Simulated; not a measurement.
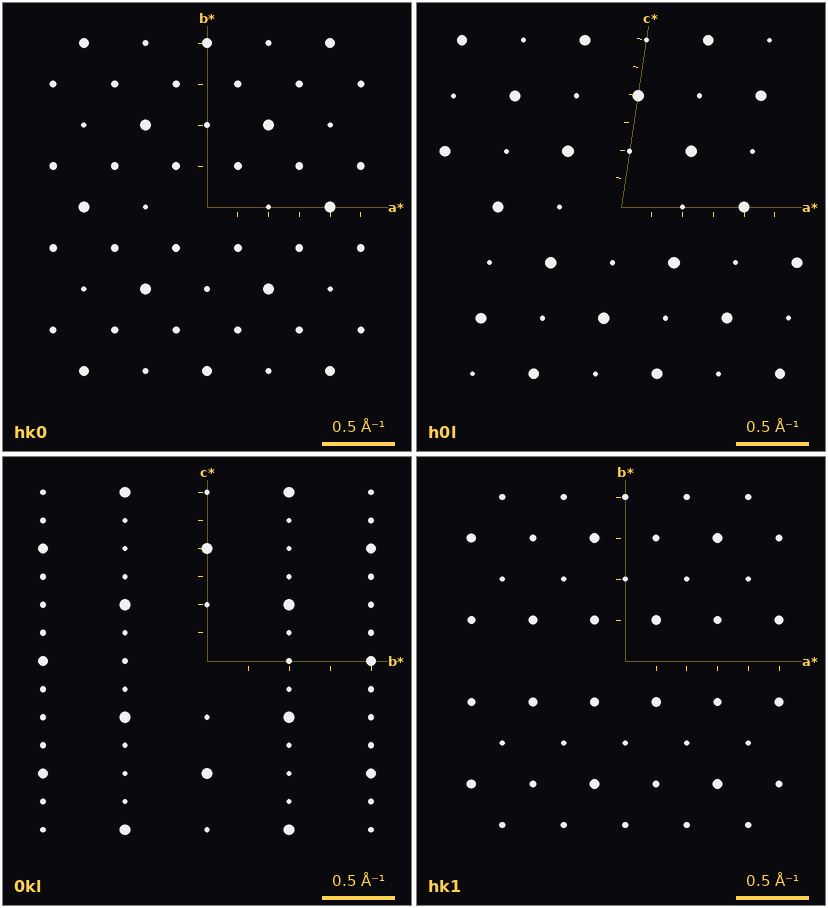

Four undistorted layers of reciprocal space, calculated for a single crystal (neutrons, kinematic |F|², B = 0.5 Å²). Tick marks count the reciprocal lattice steps of the conventional cell along each axis.

### Read the reciprocal cell and give the direct cell.

a* = 0.216, b* = 0.288, c* = 0.198 Å⁻¹, β* = 81.3°; the cell is monoclinic with a = 4.68 Å, b = 3.47 Å, c = 5.12 Å, β = 98.73°.

### List the systematic absences.

Reflections are present only under these conditions. hkl: h + k = 2n; hk0: h + k = 2n; h0l: h = 2n, l = 2n; 0kl: k = 2n; h00: h = 2n; 0k0: k = 2n; 00l: l = 2n. The lattice is C-centred (C).

### Which space groups fit?

The intensities have Laue symmetry 2/m (the hk0 layer shows 2mm, hk1 shows m). With these conditions the candidates are Cc (No. 9), C2/c (No. 15). Diffraction geometry alone does not choose among them; the structure has C2/c. The compound is CuO. Structure: the input geometry of an electronic-structure calculation (not necessarily at equilibrium).

Timing: the calculation behind this (4 atoms in its input) needed 6.2 s of wall time on 2 threads of Intel Xeon Platinum 8488C (Sapphire Rapids), with a peak memory of 0.46 GiB. The host was shared with other jobs. The program was a development build.
